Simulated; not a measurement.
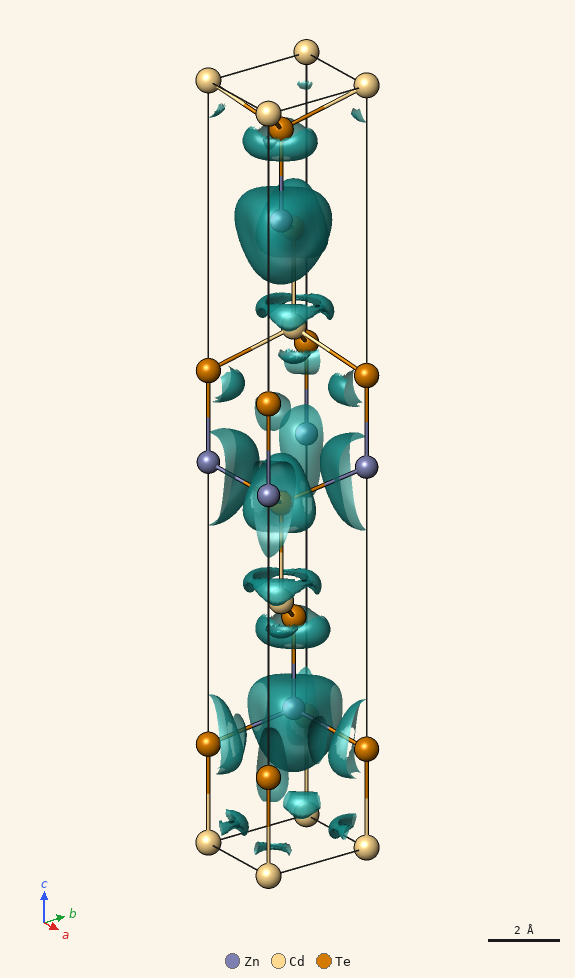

ZnCdTe2. Where the extra electron sits when 0.1 electron is added to the 4-atom cell of the calculation (uniform compensating background, atoms fixed); the change of density for each carrier, counted positive where the carrier is: teal surfaces at +0.015, none at −0.015 1/Å³, in the conventional cell seen slightly off an axis (the regions close to the nuclei are left out). Cores are masked to 0.8 Å (Zn), 0.9 Å (Cd) and 0.9 Å (Te).

Space group R3m. The cell comes from a database of computed structures, not from a measurement.

Theory: DFT r2SCAN, scalar-relativistic, plane waves, PAW.

In a PAW calculation such maps are meaningful between the atoms, not at the nuclei.

**On which atoms does the carrier sit?**

Summed over atomic cells sized by the Bader volumes, the added electron divides as Te about 60 %, Zn about 25 % and Cd about 15 %; the most favoured element is Zn, which fills 15 % of the volume.
Over the whole cell, outside the cores, it is densest at the edge of the masked core of Zn.
The counter-flow of charge adds up to under 0.1 e for each carrier.
These are shares of the net change, screening included; the states that take the carrier can be more concentrated.

Cost: of two timed runs behind this (inputs of 4 atoms), the shorter took 2 min of wall time and the longer 2.2 min, on one thread of Arm Neoverse V2. Launch command: `dft run input.yaml --threads 1 --pin off --max-ram 2560MiB --backend cpu --events-out ev --progress --plain --runs-dir out`. The hosts were shared, so the times are rough. The program was a development build.
